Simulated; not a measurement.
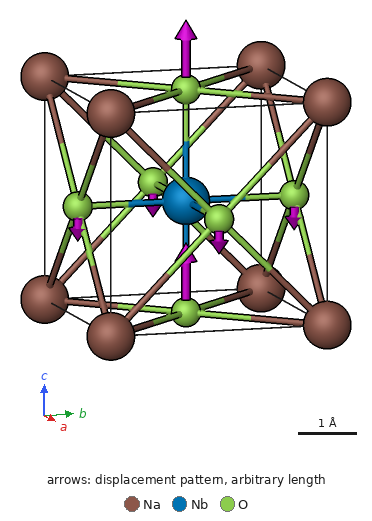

One vibrational mode of solid NaNbO3 relaxed at 7 GPa at the zone centre. Displacements are drawn as purple arrows; their common scale and sign are arbitrary. The picture is a ball-and-stick view of the cell of the calculation, seen slightly off an axis.

Theory: DFT PBE, scalar-relativistic, plane waves, PAW.

The input:
```yaml
crystal:
  lattice:
    - [3.9292568055, 0.0, 0.0]
    - [0.0, 3.9292568055, 0.0]
    - [0.0, 0.0, 3.9292568055]
  atoms:
    - { symbol: Na, position: [0.0, 0.0, 0.0] }
    - { symbol: Nb, position: [0.5, 0.5, 0.5] }
    - { symbol: O, position: [0.5, 0.5, 0.0] }
    - { symbol: O, position: [0.0, 0.5, 0.5] }
    - { symbol: O, position: [0.5, 0.0, 0.5] }
basis:
  ecutwfc: 420
kpoints:
  mp_grid: { grid: [8, 8, 8] }
hamiltonian:
  xc: pbe
scf:
  occupations: { method: fixed }
output:
  eigenvalues: true
phonons:
  method: dfpt
  dielectric: true
  rigid_motions: translations
  eigenvectors: true
```

Command:
```bash
dft run input.yaml --threads 1 --pin off --max-ram 1228MiB --backend cpu --events-out ev --progress --plain --runs-dir out
```

Frequencies are those without the non-analytic (LO–TO) term.

Describe the mode and give its frequency.

This is the T₁u mode (triply degenerate; one member of the set is drawn) at 559 cm⁻¹, the highest optical level (1 lower level is imaginary, so the structure is unstable), infrared-active by symmetry. The Na and Nb atoms hardly move; it stretches short Nb–O bonds (1.96 Å). Its infrared intensity is 120 (D/Å)²/amu for the set.

The PBE phonon run behind this took 8.8 min of wall time on one thread of Arm Neoverse N1. The host was shared, and the program was a development build.
